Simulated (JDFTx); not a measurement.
## BeTe: single-point calculation (part 1 of 2)

- system: BeTe (F-43m, 2 atoms in the cell)
- method: Kohn-Sham DFT of a periodic cell, PBE0, PseudoDojo-SR-PBE-0.5-standard + PseudoDojo-SR-PBE-0.4.1-standard, no spin polarisation (JDFTx 1.7.0 (patched build))

The structure derives from an entry of the Crystallography Open Database.

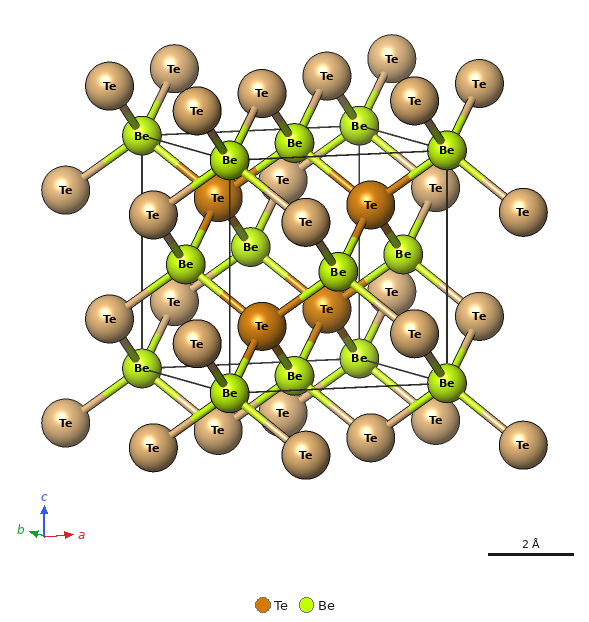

Figure 1. The structure as given in the input (ball-and-stick view of the cell 4 times as large as that of the calculation, set on its symmetry axes, seen slightly off an axis; neighbours outside the cell are drawn fainter). An atom can appear more than once, as a periodic image.

Summary:

- outcome: converged
- space group (tolerance 0.01 Å): F-43m (216)
- electrons treated: 20
- free energy: −2906.7822 eV
- gap on the k-point mesh: 2.53 eV
- pressure: 12.00 GPa
- largest force (length of the vector): under 0.001 eV/Å
- hardware: 1 thread of Arm Neoverse V1, 24 GiB of memory available, shared host

Notes:

Settings noted for this run: exact_exchange_share set to 0.1. The settings depart from the standard set-up of this series, which can bear on the numbers. Points of doubt noted for this run: coarse mesh. The mesh needn't hold the band edges, so the true gap of this method can differ.

Input:
```
include BeTe.lattice
coords-type Lattice
include BeTe.ionpos

ion-species pseudo/Te.upf
ion-species pseudo/Be.upf
elec-cutoff 44 352
elec-ex-corr hyb-PBE0
exchange-parameters 0.1
kpoint-folding 2 2 2
elec-smearing Fermi 0.0018374661
elec-n-bands 16
electronic-SCF nIterations 100 energyDiffThreshold 1e-07
electronic-minimize nIterations 30 energyDiffThreshold 1e-7
converge-empty-states yes
forces-output-coords Cartesian

dump-name run.$VAR
dump End Ecomponents EigStats BandEigs Kpoints Forces Stress
```

File BeTe.lattice:
```
lattice \
    0.0000000000     5.2345413652     5.2345413652 \
    5.2345413652     0.0000000000     5.2345413652 \
    5.2345413652     5.2345413652     0.0000000000
```

File BeTe.ionpos:
```
ion Te     0.7500000000     0.7500000000     0.7500000000 1
ion Be     0.0000000000     0.0000000000     0.0000000000 1
```

Launched with:
```bash
jdftx -c 1 -i BeTe.in -o BeTe.out
```

What the program printed:
```
*************** JDFTx 1.7.0 (patched build) ***************

Input parsed successfully to the following command list (including defaults):
[... the input with its defaults ...]

---------- Setting up symmetries ----------

Found 48 point-group symmetries of the bravais lattice
Found 24 space-group symmetries with basis
Applied RMS atom displacement 0 bohrs to make symmetries exact.

---------- Initializing the Grid ----------
R =
[            0      5.23454      5.23454  ]
[      5.23454            0      5.23454  ]
[      5.23454      5.23454            0  ]
unit cell volume = 286.857
G =
[  -0.600166   0.600166   0.600166  ]
[   0.600166  -0.600166   0.600166  ]
[   0.600166   0.600166  -0.600166  ]
Minimum fftbox size, Smin = [  64  64  64  ]
Chosen fftbox size, S = [  64  64  64  ]

---------- Initializing tighter grid for wavefunction operations ----------
R =
[            0      5.23454      5.23454  ]
[      5.23454            0      5.23454  ]
[      5.23454      5.23454            0  ]
unit cell volume = 286.857
G =
[  -0.600166   0.600166   0.600166  ]
[   0.600166  -0.600166   0.600166  ]
[   0.600166   0.600166  -0.600166  ]
Minimum fftbox size, Smin = [  48  48  48  ]
Chosen fftbox size, S = [  48  48  48  ]

---------- Exchange Correlation functional ----------
Initalized PBE GGA exchange.
Initalized PBE GGA correlation.
Will include 0.1 x exact exchange.

---------- Setting up pseudopotentials ----------
Width of ionic core gaussian charges (only for fluid interactions / plotting) set to 0

Reading pseudopotential file 'pseudo/Te.upf':
  'Te' pseudopotential, 'PBE' functional
  Generated using ONCVPSP code by D. R. Hamann
  16 valence electrons, 3 orbitals, 6 projectors, 1001 radial grid points, with lMax = 2
    4D    l: 2   occupation: 10.0   eigenvalue: -1.530718
    5S    l: 0   occupation:  2.0   eigenvalue: -0.555231
    5P    l: 1   occupation:  4.0   eigenvalue: -0.218780
  Core radius for overlap checks: 2.04 bohrs.

Reading pseudopotential file 'pseudo/Be.upf':
  'Be' pseudopotential, 'PBE' functional
  Generated using ONCVPSP code by D. R. Hamann
  4 valence electrons, 2 orbitals, 4 projectors, 1001 radial grid points, with lMax = 1
    1S    l: 0   occupation:  2.0   eigenvalue: -3.903257
    2S    l: 0   occupation:  2.0   eigenvalue: -0.206153
  Core radius for overlap checks: 1.30 bohrs.

Initialized 2 species with 2 total atoms.

Folded 1 k-points by 2x2x2 to 8 k-points.

---------- Setting up k-points, bands, fillings ----------
Reduced to 3 k-points under symmetry.
Computing the number of bands and number of electrons
Calculating initial fillings.
nElectrons:  20.000000   nBands: 16   nStates: 3

----- Setting up reduced wavefunction bases (one per k-point) -----
average nbasis = 3993.875 , ideal nbasis = 3998.885

----- Initializing Supercell corresponding to k-point mesh -----
Lattice vector linear combinations in supercell:
[   2   0   0  ]
[   0   2   0  ]
[   0   0   2  ]
Supercell lattice vectors:
[  0  10.4691  10.4691  ]
[  10.4691  0  10.4691  ]
[  10.4691  10.4691  0  ]

-------- Setting up exchange kernel --------
Creating Wigner-Seitz truncated kernel on k-point supercell with sample count [  100 100 100 ]
Constructing Wigner-Seitz cell: 12 faces (12 quadrilaterals, 0 hexagons)
Gaussian width for range separation: 0.780024 bohrs.
FFT grid for long-range part: [ 100 100 100 ].
Planning fourier transform ... Done.
Computing truncated long-range part in real space ... Done.
Adding short-range part in reciprocal space ... Done.
Splitting supercell kernel to unit-cell with k-points ... Done.

---------- Setting up exact exchange ----------
Optimizing transforms to minimize k-point pairs ... done (640 steps).
Reduced 64 k-pairs to 41 under symmetries.
Transforms per reduced k-pair: 1 min, 8 max, 4.6 mean.

---------- Setting up ewald sum ----------
Optimum gaussian width for ewald sums = 2.377438 bohr.
Real space sum over 1331 unit cells with max indices [  5  5  5  ]
Reciprocal space sum over 2197 terms with max indices [  6  6  6  ]

---------- Allocating electronic variables ----------
Initializing wave functions:  linear combination of atomic orbitals
Note: number of bands (16) exceeds available atomic orbitals (11)
Initializing semi-local functional for LCAO:
Initalized PBE GGA exchange.
Initalized PBE GGA correlation.
Te pseudo-atom occupations:   s ( 2 )  p ( 4 )  d ( 10 )
Be pseudo-atom occupations:   s ( 2 2 )
	FillingsUpdate:  mu: +0.409483810  nElectrons: 20.000000
LCAOMinimize: Iter:   0  F: -108.1848204441767791  |grad|_K:  6.254e-03  alpha:  1.000e+00
	FillingsUpdate:  mu: +0.401522360  nElectrons: 20.000000
LCAOMinimize: Iter:   1  F: -108.1961383863500856  |grad|_K:  1.747e-04  alpha:  7.329e-01  linmin:  9.628e-02  cgtest: -3.643e-01
	FillingsUpdate:  mu: +0.401670848  nElectrons: 20.000000
[... 6 lines of inner loops ...]
	FillingsUpdate:  mu: +0.401751929  nElectrons: 20.000000
LCAOMinimize: Iter:   5  F: -108.1961488424668829  |grad|_K:  5.654e-09  alpha:  9.571e-01  linmin: -1.068e-01  cgtest:  5.643e-01
LCAOMinimize: Encountered beta<0, resetting CG.
LCAOMinimize: Converged (|Delta F|<1.000000e-06 for 2 iters).

-------- Electronic minimization -----------
Will mix electronic density at each iteration.
Constructing ACE exchange operator ... done.

	FillingsUpdate:  mu: +0.401751929  nElectrons: 20.000000
	FillingsUpdate:  mu: +0.348840963  nElectrons: 20.000000
SCF: Cycle:  0   F: -106.776686675955204   dF: -1.220e-01   |Residual|: 1.708e-01   |deigs|: 1.568e-01
	FillingsUpdate:  mu: +0.347331259  nElectrons: 20.000000
SCF: Cycle:  1   F: -106.816567441159748   dF: -3.988e-02   |Residual|: 6.130e-02   |deigs|: 3.955e-02
	FillingsUpdate:  mu: +0.348327255  nElectrons: 20.000000
SCF: Cycle:  2   F: -106.819257147022796   dF: -2.690e-03   |Residual|: 1.113e-02   |deigs|: 2.039e-02
	FillingsUpdate:  mu: +0.350033960  nElectrons: 20.000000
SCF: Cycle:  3   F: -106.819578663791972   dF: -3.215e-04   |Residual|: 3.175e-03   |deigs|: 4.153e-03
	FillingsUpdate:  mu: +0.350718845  nElectrons: 20.000000
SCF: Cycle:  4   F: -106.819596456555530   dF: -1.779e-05   |Residual|: 1.161e-03   |deigs|: 1.187e-03
	FillingsUpdate:  mu: +0.350976502  nElectrons: 20.000000
SCF: Cycle:  5   F: -106.819572233410966   dF: +2.422e-05   |Residual|: 2.449e-04   |deigs|: 2.750e-04
	FillingsUpdate:  mu: +0.351057132  nElectrons: 20.000000
SCF: Cycle:  6   F: -106.819580922259917   dF: -8.689e-06   |Residual|: 9.578e-05   |deigs|: 1.008e-04
	FillingsUpdate:  mu: +0.351065053  nElectrons: 20.000000
SCF: Cycle:  7   F: -106.819580504157756   dF: +4.181e-07   |Residual|: 2.465e-05   |deigs|: 1.594e-05
	FillingsUpdate:  mu: +0.351072700  nElectrons: 20.000000
SCF: Cycle:  8   F: -106.819581149663605   dF: -6.455e-07   |Residual|: 1.156e-05   |deigs|: 1.225e-05
	FillingsUpdate:  mu: +0.351075529  nElectrons: 20.000000
SCF: Cycle:  9   F: -106.819581036163299   dF: +1.135e-07   |Residual|: 6.489e-06   |deigs|: 5.298e-06
	FillingsUpdate:  mu: +0.351076505  nElectrons: 20.000000
SCF: Cycle: 10   F: -106.819581192017921   dF: -1.559e-07   |Residual|: 3.659e-06   |deigs|: 5.295e-06
	FillingsUpdate:  mu: +0.351076249  nElectrons: 20.000000
SCF: Cycle: 11   F: -106.819581109451178   dF: +8.257e-08   |Residual|: 2.368e-06   |deigs|: 4.222e-06
	FillingsUpdate:  mu: +0.351075946  nElectrons: 20.000000
SCF: Cycle: 12   F: -106.819581145135274   dF: -3.568e-08   |Residual|: 5.939e-07   |deigs|: 3.579e-06
	FillingsUpdate:  mu: +0.351075893  nElectrons: 20.000000
SCF: Cycle: 13   F: -106.819581102082239   dF: +4.305e-08   |Residual|: 8.092e-07   |deigs|: 3.290e-06
	FillingsUpdate:  mu: +0.351075922  nElectrons: 20.000000
SCF: Cycle: 14   F: -106.819581108503229   dF: -6.421e-09   |Residual|: 1.027e-06   |deigs|: 2.970e-06
	FillingsUpdate:  mu: +0.351075841  nElectrons: 20.000000
SCF: Cycle: 15   F: -106.819581080213027   dF: +2.829e-08   |Residual|: 7.718e-07   |deigs|: 2.762e-06
	FillingsUpdate:  mu: +0.351075829  nElectrons: 20.000000
SCF: Cycle: 16   F: -106.819581083954759   dF: -3.742e-09   |Residual|: 8.390e-07   |deigs|: 2.524e-06
	FillingsUpdate:  mu: +0.351075791  nElectrons: 20.000000
SCF: Cycle: 17   F: -106.819581083246945   dF: +7.078e-10   |Residual|: 8.600e-07   |deigs|: 2.282e-06
	FillingsUpdate:  mu: +0.351075846  nElectrons: 20.000000
SCF: Cycle: 18   F: -106.819581097248687   dF: -1.400e-08   |Residual|: 9.710e-07   |deigs|: 2.167e-06
	FillingsUpdate:  mu: +0.351075825  nElectrons: 20.000000
SCF: Cycle: 19   F: -106.819581095274998   dF: +1.974e-09   |Residual|: 1.109e-06   |deigs|: 2.003e-06
	FillingsUpdate:  mu: +0.351075898  nElectrons: 20.000000
SCF: Cycle: 20   F: -106.819581101616478   dF: -6.341e-09   |Residual|: 8.704e-07   |deigs|: 1.800e-06
	FillingsUpdate:  mu: +0.351075922  nElectrons: 20.000000
SCF: Cycle: 21   F: -106.819581103878875   dF: -2.262e-09   |Residual|: 4.598e-07   |deigs|: 1.688e-06
SCF: Converged (|Delta E|<1.000000e-07 for 2 iters).

	FillingsUpdate:  mu: +0.351075922  nElectrons: 20.000000
VxxLoop: Iter:  0   F: -106.819581103878875   dF: -1.649e-01
Constructing ACE exchange operator ... done.
```
